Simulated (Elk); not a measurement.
## Energy of TaN along an even scaling of the cell

System: TaN (P-6m2, 2 atoms in the cell).
Method: Kohn-Sham DFT of a periodic cell, PBEsol, APW+lo converged, no spin polarisation (Elk 11.2.3 (patched build)).

The 6 runs differ only in the geometry, by an even scaling of the cell at fixed fractional positions. The structure derives from an entry of the Crystallography Open Database.

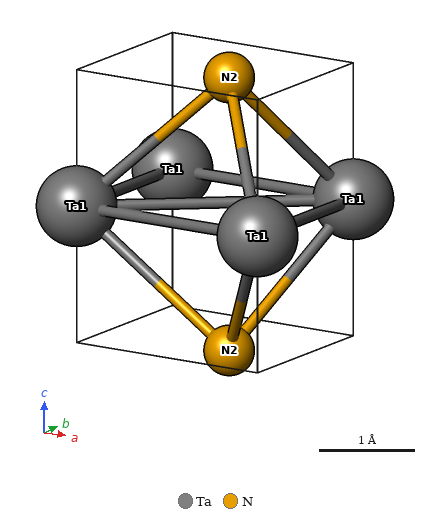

Figure 1. The structure of run 4 (ball-and-stick view of the cell of the calculation, seen slightly off an axis; atoms are numbered from 1 in the order of the input). An atom can appear more than once, as a periodic image.

## Input file (elk.in) of run 4
```
tasks
  0

xctype
  22

rgkmax
  10.0

gmaxvr
  20.0

lmaxapw
  10

lmaxo
  10

nrmtscf
  1.5

nxlo
  2

lorbcnd
  .true.

nempty
  8

epspot
  1e-06

epsengy
  1e-05

maxscl
  120

stype
  3

swidth
  0.001837466

tforce
  .true.

sppath
  './'

avec
  5.58878473934 0.00000000000 0.00000000000
  -2.79439236957 4.84002956047 0.00000000000
  0.00000000000 0.00000000000 5.48416147163

atoms
  2
  'Ta.in'
  1
  0.0000000000 0.0000000000 0.5000000000   0.000 0.000 0.000
  'N.in'
  1
  0.6666666667 0.3333333333 0.0000000000   0.000 0.000 0.000

ngridk
  10 10 9
```

## Species file Ta.in of run 4
```
 'Ta'                                       : spsymb
 'tantalum'                                 : spname
  -73.0000                                  : spzn
   329847.8435                              : spmass
  0.234082E-06    2.3900    44.8877    700    : rminsp, rmt, rmaxsp, nrmt
  21                                        : nstsp
   1   0   1   2.00000  T                   : nsp, lsp, ksp, occsp, spcore
   2   0   1   2.00000  T
   2   1   1   2.00000  T
   2   1   2   4.00000  T
   3   0   1   2.00000  T
   3   1   1   2.00000  T
   3   1   2   4.00000  T
   3   2   2   4.00000  T
   3   2   3   6.00000  T
   4   0   1   2.00000  T
   4   1   1   2.00000  T
   4   1   2   4.00000  T
   4   2   2   4.00000  T
   4   2   3   6.00000  T
   4   3   3   6.00000  F
   4   3   4   8.00000  F
   5   0   1   2.00000  F
   5   1   1   2.00000  F
   5   1   2   4.00000  F
   5   2   2   3.00000  F
   6   0   1   2.00000  F
   1                                        : apword
    0.1500   0  F                           : apwe0, apwdm, apwve
   0                                        : nlx
   7                                        : nlorb
   0   2                                    : lorbl, lorbord
    0.1500   0  F                           : lorbe0, lorbdm, lorbve
    0.1500   1  F
   1   2                                    : lorbl, lorbord
    0.1500   0  F                           : lorbe0, lorbdm, lorbve
    0.1500   1  F
   2   2                                    : lorbl, lorbord
    0.1500   0  F                           : lorbe0, lorbdm, lorbve
    0.1500   1  F
   3   2                                    : lorbl, lorbord
    0.1500   0  F                           : lorbe0, lorbdm, lorbve
    0.1500   1  F
   3   2                                    : lorbl, lorbord
    0.1500   0  F                           : lorbe0, lorbdm, lorbve
   -0.8655   0  T
   0   2                                    : lorbl, lorbord
    0.1500   0  F                           : lorbe0, lorbdm, lorbve
   -2.6690   0  T
   1   2                                    : lorbl, lorbord
    0.1500   0  F                           : lorbe0, lorbdm, lorbve
   -1.3498   0  T
```

## Species file N.in of run 4
```
 'N'                                        : spsymb
 'nitrogen'                                 : spname
  -7.00000                                  : spzn
   25532.65216                              : spmass
  0.755929E-06    1.5400    34.9411    300    : rminsp, rmt, rmaxsp, nrmt
   4                                        : nstsp
   1   0   1   2.00000  T                   : nsp, lsp, ksp, occsp, spcore
   2   0   1   2.00000  F
   2   1   1   1.00000  F
   2   1   2   2.00000  F
   1                                        : apword
    0.1500   0  F                           : apwe0, apwdm, apwve
   0                                        : nlx
   3                                        : nlorb
   0   2                                    : lorbl, lorbord
    0.1500   0  F                           : lorbe0, lorbdm, lorbve
    0.1500   1  F
   1   2                                    : lorbl, lorbord
    0.1500   0  F                           : lorbe0, lorbdm, lorbve
    0.1500   1  F
   0   2                                    : lorbl, lorbord
    0.1500   0  F                           : lorbe0, lorbdm, lorbve
   -0.6770   0  T
```

Command:
```bash
OMP_NUM_THREADS=2 elk
```

Lattice vectors (Å) and fractional positions of run 4:
```
   2.957458    0.000000    0.000000
  -1.478729    2.561233    0.000000
   0.000000    0.000000    2.902093
Ta  0.000000  0.000000  0.500000
N   0.666667  0.333333  0.000000
```

Run 3 differs from it as follows:
```diff
-  5.58878473934 0.00000000000 0.00000000000
-  -2.79439236957 4.84002956047 0.00000000000
-  0.00000000000 0.00000000000 5.48416147163
+  5.55201535415 0.00000000000 0.00000000000
+  -2.77600767708 4.80818633886 0.00000000000
+  0.00000000000 0.00000000000 5.44808041730
```

## Results, with one run withheld

```tsv
run	volume per atom (Å³)	free energy per atom, from the lowest run given (meV)
1	10.345	8.47
2	10.560	0.00
3	10.776	?
4	10.991	12.53
5	11.207	31.55
6	11.422	57.92
```

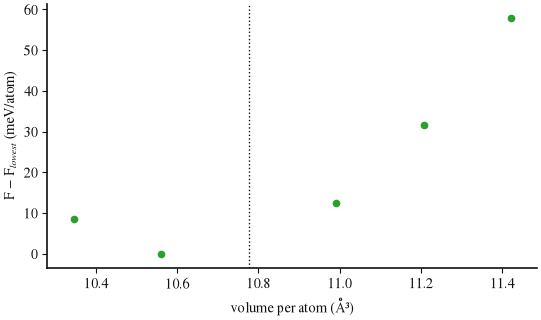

Figure 2. Free energy per atom of the runs given; the dotted line marks run 3.

Estimate the energy of run 3 from the others.

A cubic polynomial in V^(−2/3) (the Birch–Murnaghan form), fitted to the 5 runs given, misses them by at most 0.03 meV per atom. With x = V^(−2/3) − 0.20351 Å⁻², it reads F = 6.4834 − 4178.4 x + 6.2301e+05 x² + 4.6076e+05 x³ (meV per atom). At run 3 it gives 1.71 meV per atom, and the run itself gives 1.71. The fit has its minimum at 10.630 Å³ per atom, where V d²F/dV² gives 360 GPa. Cell shape and fractional positions are held, so this is the stiffness under even scaling; the relaxed bulk modulus wasn't computed.

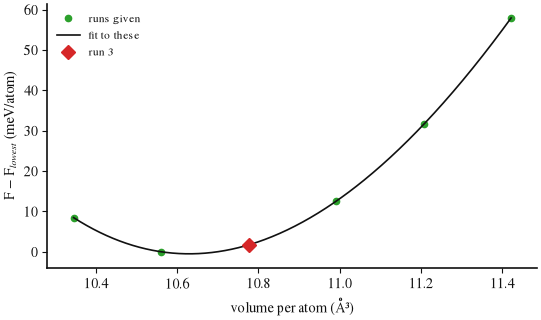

Figure 3. The fit and the withheld run.

## End of the output (run 3)
```
[...]

Charges :
 core                        :    48.00000000
 valence                     :    32.00000000
 interstitial                :    3.598615375
 muffin-tins (core leakage)
  species : 1 (Ta)
   atom 1                    :    70.63167049     (  0.3419256842E-05)
  species : 2 (N)
   atom 1                    :    5.769714130     (  0.2121391138E-05)
 total in muffin-tins        :    76.40138463
 total calculated charge     :    79.99998733
 total charge                :    80.00000000
 error                       :   0.1267371042E-04

┌──────────────────────────────┐
│ Self-consistent loop stopped │
└──────────────────────────────┘

Wrote STATE.OUT

Warning : forces can be off the total's slope at a low rgkmax or by a GGA

Forces :
 species :    1 (Ta)
  atom :    1
   Hellmann-Feynman          :    -0.00000000    0.00000000    0.00000000
   IBS                       :     0.00000000   -0.00000000    0.00000000
   total force               :     0.00000000    0.00000000    0.00000000
   total magnitude           :     0.00000000
 species :    2 (N)
  atom :    1
   Hellmann-Feynman          :    -0.00000000    0.00000000    0.00000000
   IBS                       :     0.00000000   -0.00000000    0.00000000
   total force               :    -0.00000000   -0.00000000    0.00000000
   total magnitude           :     0.00000000
```

Warnings of the run: forces can be off the total's slope: 2 to 8 per cent in diamond at rgkmax 7 and under, 4e-4 Ha/bohr in iron by PBE: check them with a larger rgkmax. Spin–orbit coupling is left out, which matters for Ta.

Cost: 6 timed runs behind this (PBEsol equation of state; inputs of 2 atoms) needed 5.9 to 6.6 min of wall time each (median 6 min), on 2 threads of Arm Neoverse V1. The hosts were shared with other jobs.
